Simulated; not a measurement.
# HfB$_{2}$: what the fields show

The calculation's input:

```
crystal:
  lattice:
    - [3.127421965, 0.0, 0.0]
    - [-1.5637109825, 2.70842687, 0.0]
    - [0.0, 0.0, 3.4471417749]
  atoms:
    - { symbol: Hf, position: [0.0, 0.0, 0.0] }
    - { symbol: B, position: [0.3333333333, 0.6666666667, 0.5] }
    - { symbol: B, position: [0.6666666667, 0.3333333333, 0.5] }
basis:
  ecutwfc: 420
kpoints:
  mp_grid: { grid: [15, 15, 12] }
hamiltonian:
  xc: pbesol
scf:
  occupations: { method: fermi_dirac, width: 0.15 }
output:
  forces: true
  stress: true
  eigenvalues: true
  write_density: true
  write_potential: true
  elf: true
  volumetric_format: npy
relax:
  adjacent_minimum: "off"
  f_tol: 0.001
  max_steps: 60
  cell: { stress_tol: 0.01 }
```

Run with:

```sh
dft run input.yaml --threads 1 --pin off --max-ram 2560MiB --backend cpu --events-out ev --progress --plain --runs-dir out
```

Below, planes, directions and counts refer to the conventional cell (a = 3.13 Å, b = 3.13 Å, c = 3.45 Å, α = 90.00°, β = 90.00°, γ = 120.00°).

The fields are those of the relaxed geometry.

Space group P6/mmm.

These are results of an electronic-structure code, DFT PBEsol, scalar-relativistic, plane waves, PAW, not measurements.

Core electrons are frozen (PAW), and the valence fields are smoothed inside the atomic spheres.

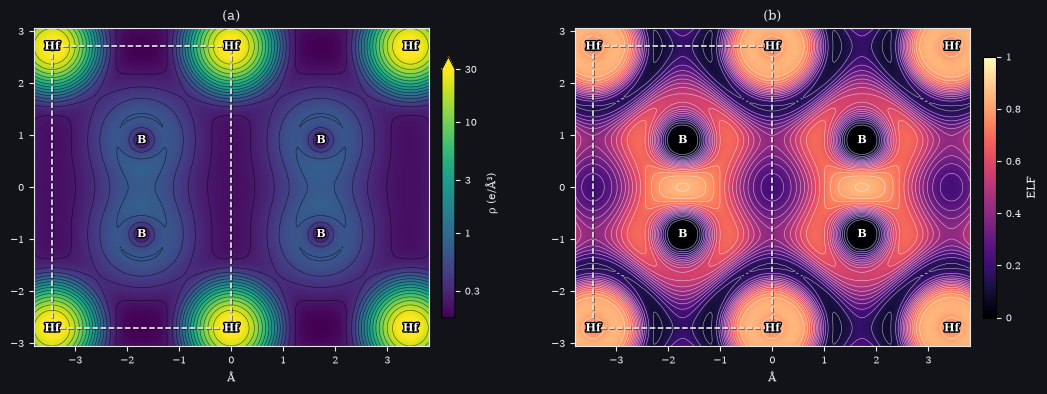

Figure 1. (a) valence charge density (pseudo); (b) ELF on the (110) plane of the conventional cell.

Describe what can be read from this map.

Answer. Atoms in the plane: Hf and B. B–B (1.81 Å): ρ at the midpoint is about 0.75 e/Å³; the ELF peaks at about 0.85 between the atoms. Hf–B (2.50 Å): ρ is about 0.34 e/Å³ halfway; the ELF peaks at about 0.60 in the valence shell of B, 0.8 Å from its nucleus, and is about 0.20 at the midpoint. Between the atoms the lowest density in this plane is 0.17 e/Å³. The features right at Hf lie inside the PAW spheres, where the map follows smoothed inner orbitals and isn't to be read closely.

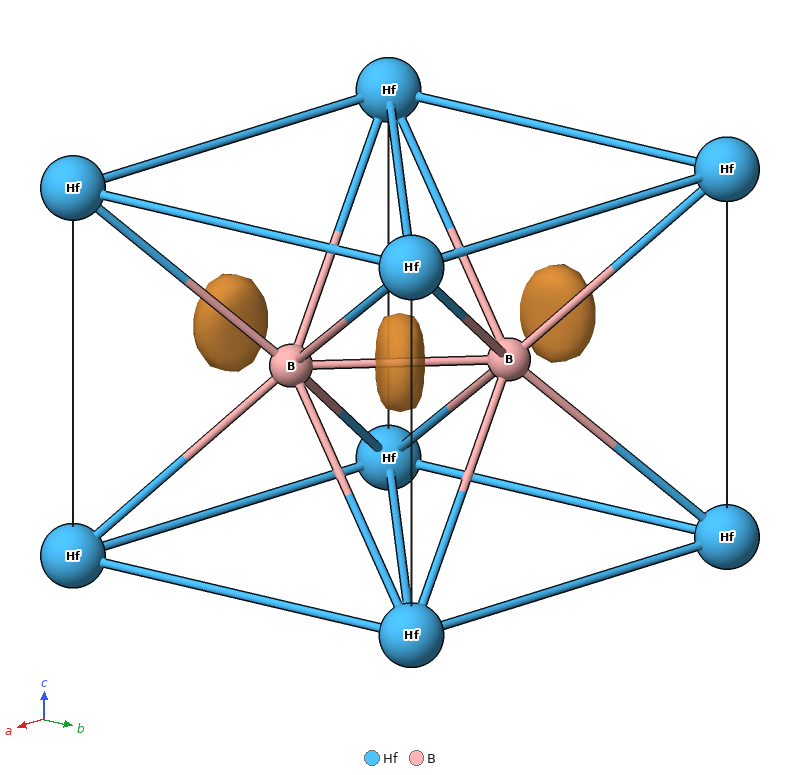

Figure 2. Isosurface of the electron localisation function at 0.8 (orange), seen at an oblique angle. Core shells and regions of very low density are left out. Sticks mark near contacts.

Identify the bonds, lone pairs and shells in this picture.

Answer. At this value the surface marks out three regions between bonded B–B atoms, counted in one cell of 3 atoms. Regions shared between cells count once.

Does the calculation make it a metal, or give it a gap?

Answer. It has no gap at the Fermi level in this calculation.

Cost: a run of the PBEsol cell relaxation behind this (3 atoms in its input) took 29 s of wall time on one thread of Arm Neoverse V2. The host was shared, and the program was a development build.
